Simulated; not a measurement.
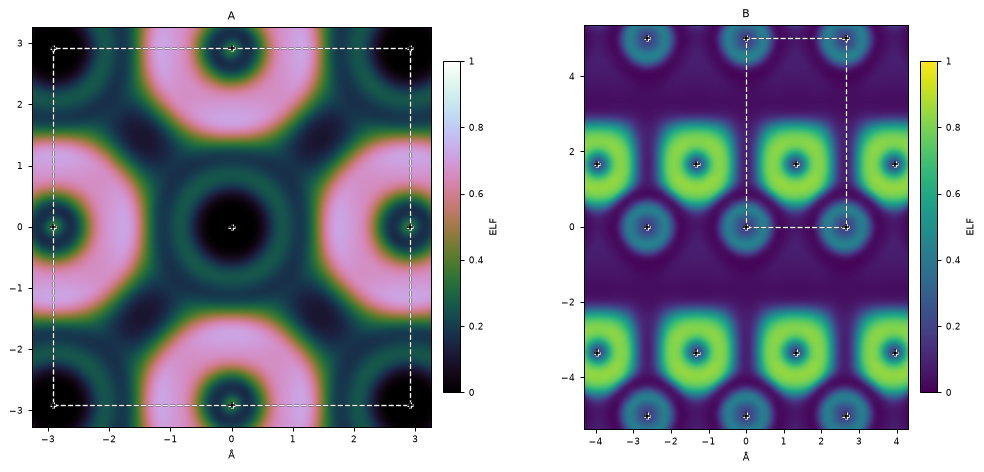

The electron localisation function of 2 systems, each on a plane through atoms (crosses mark nuclei in the plane).

These are results of Kohn-Sham DFT of a periodic cell, PBE0, built-in PAW, not measurements.

System 1: MgO, the (110) plane of the conventional cell. Space group P-6m2; a cell that goes back to a database of computed crystals (as listed there, or changed since), not necessarily the ambient phase.

```
Mg O
1.0
     2.89831    0.00000    0.00000
    -1.44916    2.51001    0.00000
     0.00000    0.00000    2.64346
Mg O
1 1
Cartesian
  0.0000 0.0000 0.0000
  0.0000 1.6734 1.3217
```

System 2: InAs, the (010) plane of the conventional cell. Space group Fm-3m; a cell that goes back to a database of computed crystals (as listed there, or changed since), not necessarily the ambient phase; computed pressure about −4 GPa in this cell.

> Match each panel to its system.

Panel A is system 2, InAs: the plane holds In and As. In–As (2.92 Å): the ELF peaks at about 0.70 in the valence shell of As, 1.1 Å from its nucleus, and drops to about 0.20 between the two atoms. Panel B is system 1, MgO: the plane holds Mg and O. Mg–O (2.13 Å): the ELF peaks at about 0.85 in the valence shell of O, 0.6 Å from its nucleus, and is about 0.35 at the midpoint; an ionic contact with no shared pair.

Timing: of two timed runs behind this (PBE0 single point; inputs of 2 atoms), the shorter needed 7.1 s of wall time and the longer 12 s, on 2 threads of Arm Neoverse V1. Launch command: `dft run input.yaml --threads 2 --pin off --max-ram 5632MiB --backend cpu --events-out ev --progress --plain --runs-dir out`. The hosts were shared with other jobs. The program was a development build.
